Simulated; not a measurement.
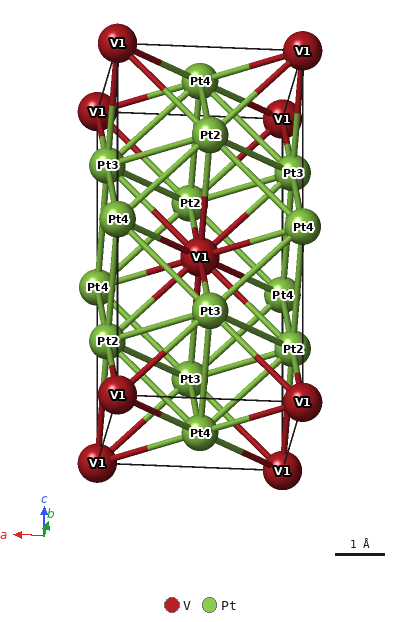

**Figure 1.** The input geometry of the first run (ball-and-stick view of the cell 2 times as large as that of the calculation, set on its symmetry axes, seen at an oblique angle; atoms are numbered from 1 in the order of the input). Near neighbours in the crystal (not all of them lie inside the picture): V has 12 Pt at 2.71 to 2.74 Å; Pt has 8 Pt at 2.71 to 2.74 Å and 4 V at 2.71 to 2.74 Å.

# Two runs on VPt3

System: VPt3 (I4/mmm, 4 atoms in the cell).
Method of the first run: DFT LDA, scalar-relativistic, plane waves, PAW, spin-polarised.

The structure derives from an entry of the Crystallography Open Database. Text and figures count atoms from 1; the logs count them from 0 in places.

### Input, the first run
```yaml
crystal:
  lattice:
    - [-1.9194998212, 1.9194998212, 3.8979996367]
    - [1.9194998212, -1.9194998212, 3.8979996367]
    - [1.9194998212, 1.9194998212, -3.8979996367]
  atoms:
    - { symbol: V, position: [0.0, 0.0, 0.0], spin: 1.0 }
    - { symbol: Pt, position: [0.75, 0.25, 0.5] }
    - { symbol: Pt, position: [0.25, 0.75, 0.5] }
    - { symbol: Pt, position: [0.5, 0.5, 0.0] }
basis:
  ecutwfc: 420
  ecutrho_ratio: 4
kpoints:
  mp_grid: { grid: [12, 12, 12] }
hamiltonian:
  xc: lda
scf:
  occupations: { method: gaussian, width: 0.05 }
output:
  forces: true
  stress: true
  eigenvalues: true
  populations: true
magnetization:
  spin_polarized: true
```

Command:
```bash
dft run input.yaml --threads 4 --pin off --max-ram 9216MiB --backend cpu --events-out ev --progress --plain --runs-dir out
```

Hardware: 4 threads of Arm Neoverse V1, 24 GiB of memory available, shared host.

### Output, shortened to warnings, some set-up lines, iterations and results (the first run)
```
Basis set: ecut = 420 eV, 1113 PW (Γ)
Symmetry: 16 space group operations
k-points: 163 of 1728
Initial density: superposition of atomic densities (chi_scale 0.1, normalization cell, long waves kept (reshape's long-wave potential 0.00 eV rms))
[...]
SCF iter   1: F=—  HF=-39600.350998 eV  |F-HF|=—  |Δ(HF+E_count)|=         —  Δρ=8.28e-2 (↑7.64e-2 ↓8.28e-2)  dr2=2.11e1  dr2_m=7.88e-2  M=0.586 μB ∫|m|=0.706 μB  β_m=0.30  …
SCF iter   2: F=—  HF=-39598.727531 eV  |F-HF|=—  |Δ(HF+E_count)|=    1.62e0  Δρ=4.86e-2 (↑4.53e-2 ↓4.86e-2)  dr2=7.43e0  dr2_m=5.37e-2  M=0.546 μB ∫|m|=0.676 μB  β_m=0.49  …
SCF iter   3: F=—  HF=-39597.265441 eV  |F-HF|=—  |Δ(HF+E_count)|=    1.46e0  Δρ=1.36e-2 (↑1.36e-2 ↓1.00e-2)  dr2=1.73e-1  dr2_m=2.31e-2  M=0.435 μB ∫|m|=0.549 μB  β_m=0.71  …
SCF iter   4: F=—  HF=-39597.291309 eV  |F-HF|=—  |Δ(HF+E_count)|=   2.59e-2  Δρ=1.15e-2 (↑1.15e-2 ↓2.88e-3)  dr2=8.65e-2  dr2_m=1.67e-2  M=0.290 μB ∫|m|=0.367 μB  β_m=0.76  …
SCF iter   5: F=—  HF=-39597.303147 eV  |F-HF|=—  |Δ(HF+E_count)|=   1.18e-2  Δρ=2.35e-3 (↑2.35e-3 ↓1.56e-3)  dr2=4.61e-3  dr2_m=1.14e-3  M=0.259 μB ∫|m|=0.320 μB  β_m=0.88  …
[... 12 lines ...]
SCF iter   1: F=—  HF=-39597.302764 eV  |F-HF|=—  |Δ(HF+E_count)|=         —  Δρ=4.96e-7 (↑4.96e-7 ↓4.17e-7)  dr2=4.72e-10  dr2_m=1.32e-11  M=0.204 μB ∫|m|=0.244 μB  …
SCF iter   2: F=—  HF=-39597.302748 eV  |F-HF|=—  |Δ(HF+E_count)|=   1.57e-5  Δρ=1.13e-4 (↑1.13e-4 ↓9.32e-5)  dr2=9.93e-6  dr2_m=1.75e-6  M=0.055 μB ∫|m|=0.066 μB  …
SCF iter   3: F=—  HF=-39597.302763 eV  |F-HF|=—  |Δ(HF+E_count)|=   1.48e-5  Δρ=3.35e-5 (↑3.35e-5 ↓1.61e-5)  dr2=1.78e-6  dr2_m=7.50e-8  M=0.226 μB ∫|m|=0.271 μB  …
SCF iter   4: F=—  HF=-39597.302764 eV  |F-HF|=—  |Δ(HF+E_count)|=   8.30e-7  Δρ=2.41e-6 (↑1.37e-6 ↓2.41e-6)  dr2=2.76e-9  dr2_m=1.53e-9  M=0.210 μB ∫|m|=0.251 μB  …
SCF iter   5: F=-39597.302764 eV  HF=-39597.302764 eV  |F-HF|=1.02e-10  |Δ(HF+E_count)|=   6.26e-8  Δρ=3.22e-7 (↑3.22e-7 ↓1.66e-7)  dr2=1.16e-10  dr2_m=1.06e-11  M=0.204 μB …
an SCF along what the orbitals of the run's state read of its open shells (or to have them read: on a GPU, or by another smearing), with the run's symmetry operations kept, reached no lower state that the run goes on to. This is no proof of a minimum
SCF converged after 16 iterations
Magnetization: 0.2037 μB (33.6019 up, 33.3981 down)
Absolute magnetization: 0.2443 μB (∫|ρ↑−ρ↓|, with the PAW one-centre terms)
Spin contamination: 0.0119 ħ² per cell (⟨S²⟩ above its minimum at these occupations)
Per-site moments (μB) at R_I (Å): [(0.19621848044058285, 1.1197653555469307), (-0.00411472339272319, 1.1197653555469307), (-0.004114723392723213, 1.1197653555469307), (-0.0028167894318954913, 1.1197653555469307)]
Free energy (F): -39597.302764 eV
Harris-Foulkes:  -39597.302764 eV  (|F-HF|=3.71e-10)
Internal energy: -39597.296817 eV  (E = F + TS)
E sigma→0 (E₀):  -39597.299791 eV
Entropy (-TS):   -0.005947 eV (-1.487 meV/atom)
Fermi energy:    22.409673 eV
--- Per-component energies (eV) ---
  E_band       = -538.515362
  E_kinetic    = 2253.796027
  E_local      = -5272.278917  (includes V_loc(G=0)·N_el)
  E_nonlocal   = 575.580839
  E_hartree    = 2031.476303
  E_xc         = -913.620311
  E_vxc        = -1077.131038  (∫ρ·V_xc dr)
  E_paw        = -28592.983688  (= ΣΔE_a)
  E_vpaw       = -1081.435521  (= ΣTr[D̂ρ^β])
  E_aug_tail   = 0.000718  (compensation charges beyond the density's cutoff)
  E_ewald      = -9681.005547
  E_core_change = 1.737758  (= ΣΔE_core)
  E_smearing   = -0.005947  (= −TS)
  E_closure    = 0.000000  (closes the sum)
  Σ components = -39597.302764   (vs F -39597.302764, Δ=0.00e0)
--- Forces (eV/Å), atoms counted from 1 ---
  atom   1  V     -0.00000000    -0.00000000     0.00000000
  atom   2  Pt    -0.00000000     0.00000000    -0.00000000
  atom   3  Pt     0.00000000     0.00000000     0.00000000
  atom   4  Pt     0.00000000    -0.00000000    -0.00000000
  max |Σ_I F_I| component: 6.25e-17 eV/Å
--- Stress (GPa, compression-positive) ---
       -4.941831       0.000000      -0.000000
        0.000000      -4.941831       0.000000
       -0.000000       0.000000      -5.228790
  P = ⅓ Tr σ = -5.0375 GPa (-50.375 kbar)
--- Löwdin populations: 4 sites ---
  site symbol       q [e]    m [muB]
     0      V     12.6600     0.2237
     1     Pt     17.8602    -0.0064
     2     Pt     17.8602    -0.0064
     3     Pt     17.9661    -0.0078
  spilling = 0.009753 (of n_electrons = 67.000000)
```

The input of the second run differs as follows (lines with − go, lines with + come):
```diff
+  hubbard: { sites: [{ species: V, l: d, u_eff: 5.0 }], double_counting: fll }
-  eigenvalues: true
-  populations: true
```

Predict how the results change.

The total energies belong to different models, so their difference says nothing on which is more stable or more accurate. The net moment of the cell goes from 0.20 to 1.96 μB. The pressure goes from −5.04 to 7.39 GPa. On the same kind of shared host the second run took about 1.8 times as long.

### Output, shortened to warnings, some set-up lines, iterations and results (the second run)
```
Basis set: ecut = 420 eV, 1113 PW (Γ)
Symmetry: 16 space group operations
k-points: 163 of 1728
Initial density: superposition of atomic densities (chi_scale 0.1, normalization cell, long waves kept (reshape's long-wave potential 0.00 eV rms))
[...]
SCF iter   1: F=—  HF=-39599.013568 eV  |F-HF|=—  |Δ(HF+E_count)|=         —  Δρ=1.79e-1 (↑1.79e-1 ↓1.39e-1)  dr2=9.78e1  dr2_m=3.93e-1  M=1.526 μB ∫|m|=1.730 μB  β_m=1.00  …
SCF iter   2: F=—  HF=-39593.944684 eV  |F-HF|=—  |Δ(HF+E_count)|=    5.07e0  Δρ=1.08e-1 (↑1.08e-1 ↓4.71e-2)  dr2=1.37e1  dr2_m=5.37e-1  M=0.518 μB ∫|m|=1.099 μB  β_m=0.30  …
SCF iter   3: F=—  HF=-39592.377461 eV  |F-HF|=—  |Δ(HF+E_count)|=    1.57e0  Δρ=4.13e-2 (↑4.13e-2 ↓3.06e-2)  dr2=2.41e0  dr2_m=3.14e-2  M=0.921 μB ∫|m|=1.611 μB  β_m=1.00  …
SCF iter   4: F=—  HF=-39592.676399 eV  |F-HF|=—  |Δ(HF+E_count)|=   2.99e-1  Δρ=1.09e-1 (↑1.09e-1 ↓2.58e-2)  dr2=1.39e1  dr2_m=1.07e0  M=1.786 μB ∫|m|=2.708 μB  β_m=1.00  …
SCF iter   5: F=—  HF=-39591.927137 eV  |F-HF|=—  |Δ(HF+E_count)|=   7.49e-1  Δρ=1.30e-2 (↑9.06e-3 ↓1.30e-2)  dr2=2.48e-1  dr2_m=2.32e-2  M=1.423 μB ∫|m|=2.743 μB  β_m=0.30  …
[... 20 lines ...]
SCF iter   3: F=-39592.584159 eV  HF=-39592.584159 eV  |F-HF|=5.68e-9  |Δ(HF+E_count)|=   6.56e-8  Δρ=1.94e-6 (↑1.69e-6 ↓1.94e-6)  dr2=6.92e-9  dr2_m=6.94e-10  M=1.959 μB …
SCF iter   1: F=—  HF=-39592.584159 eV  |F-HF|=—  |Δ(HF+E_count)|=         —  Δρ=6.86e-7 (↑6.86e-7 ↓4.80e-7)  dr2=3.41e-10  dr2_m=8.80e-11  M=1.959 μB ∫|m|=2.974 μB  …
SCF iter   2: F=—  HF=-39592.584155 eV  |F-HF|=—  |Δ(HF+E_count)|=   4.04e-6  Δρ=8.43e-5 (↑8.43e-5 ↓3.05e-5)  dr2=8.40e-6  dr2_m=4.85e-7  M=1.959 μB ∫|m|=2.974 μB  …
SCF iter   3: F=—  HF=-39592.584159 eV  |F-HF|=—  |Δ(HF+E_count)|=   3.93e-6  Δρ=6.89e-6 (↑6.89e-6 ↓4.97e-6)  dr2=1.02e-7  dr2_m=3.01e-9  M=1.959 μB ∫|m|=2.975 μB  …
SCF iter   4: F=-39592.584159 eV  HF=-39592.584159 eV  |F-HF|=1.06e-9  |Δ(HF+E_count)|=   1.10e-7  Δρ=9.72e-7 (↑9.72e-7 ↓4.58e-7)  dr2=1.24e-9  dr2_m=7.78e-11  M=1.959 μB …
an SCF along what the orbitals of the run's state read of its open shells (or to have them read: on a GPU, or by another smearing), with 8 of the crystal's symmetry operations given up (280 k-points in place of 163), reached no lower state that the run goes on to. This is no proof of a minimum
SCF converged after 22 iterations
an eigenvalue changed by more than its tolerance at an iteration that met the thresholds in force, so the SCF went on 1 time: the last check found none over its tolerance
Magnetization: 1.9592 μB (34.4796 up, 32.5204 down)
Absolute magnetization: 2.9759 μB (∫|ρ↑−ρ↓|, with the PAW one-centre terms)
Spin contamination: 0.4522 ħ² per cell (⟨S²⟩ above its minimum at these occupations)
Per-site moments (μB) at R_I (Å): [(2.1843075466357598, 1.1197653555469307), (-0.1750851473243881, 1.1197653555469307), (-0.1750851473243882, 1.1197653555469307), (-0.13364234513007844, 1.1197653555469307)]
Free energy (F): -39592.584159 eV
Harris-Foulkes:  -39592.584159 eV  (|F-HF|=1.24e-10)
Internal energy: -39592.579187 eV  (E = F + TS)
E sigma→0 (E₀):  -39592.581673 eV
Entropy (-TS):   -0.004973 eV (-1.243 meV/atom)
Fermi energy:    22.313602 eV
--- Per-component energies (eV) ---
  E_band       = -528.644341
  E_kinetic    = 2258.250956
  E_local      = -5289.495351  (includes V_loc(G=0)·N_el)
  E_nonlocal   = 581.097802
  E_hartree    = 2043.850470
  E_xc         = -913.879917
  E_vxc        = -1077.511346  (∫ρ·V_xc dr)
  E_hubbard    = 3.301275  (on-site DFT+U / exact-exchange correction)
  E_vhub       = -2.579775  (the Hubbard potential's part of the band-sum identity)
  E_paw        = -28596.437358  (= ΣΔE_a)
  E_vpaw       = -1086.108136  (= ΣTr[D̂ρ^β])
  E_aug_tail   = 0.000725  (compensation charges beyond the density's cutoff)
  E_ewald      = -9681.005547
  E_core_change = 1.737758  (= ΣΔE_core)
  E_smearing   = -0.004973  (= −TS)
  E_closure    = 0.000000  (closes the sum)
  Σ components = -39592.584159   (vs F -39592.584159, Δ=0.00e0)
--- Forces (eV/Å), atoms counted from 1 ---
  atom   1  V     -0.00000000    -0.00000000    -0.00000000
  atom   2  Pt    -0.00000000    -0.00000000    -0.00000000
  atom   3  Pt     0.00000000     0.00000000     0.00000000
  atom   4  Pt     0.00000000    -0.00000000     0.00000000
  max |Σ_I F_I| component: 2.78e-17 eV/Å
--- Stress (GPa, compression-positive) ---
        7.815196      -0.000000      -0.000000
       -0.000000       7.815196       0.000000
       -0.000000       0.000000       6.532911
  P = ⅓ Tr σ = 7.3878 GPa (73.878 kbar)
Occupation matrices written to [file]
```

### The two runs side by side

```tsv
quantity	the first run	the second run
outcome	converged	converged
free energy per atom (eV)	−9899.3257	−9898.1460
energy per atom, smearing taken to zero (eV)	−9899.3249	−9898.1454
gap on the mesh (eV)	0.00	–
net moment of the cell (μB)	0.20	1.96
absolute moment of the cell (μB)	0.24	2.98
pressure (GPa)	−5.04	7.39
largest force (eV/Å)	0.000	0.000
irreducible k-points	163	163
plane waves at Γ	1113	1113
wall time (shared host)	1.8 min	3.2 min
```

For both runs: Spin–orbit coupling is left out, which matters for Pt. For the first run: The cell is under a tension of 5.0 GPa at this level, so it is not at its volume of zero pressure. For the second run: The cell is under a pressure of 7.4 GPa at this level, so it is not at its volume of zero pressure.
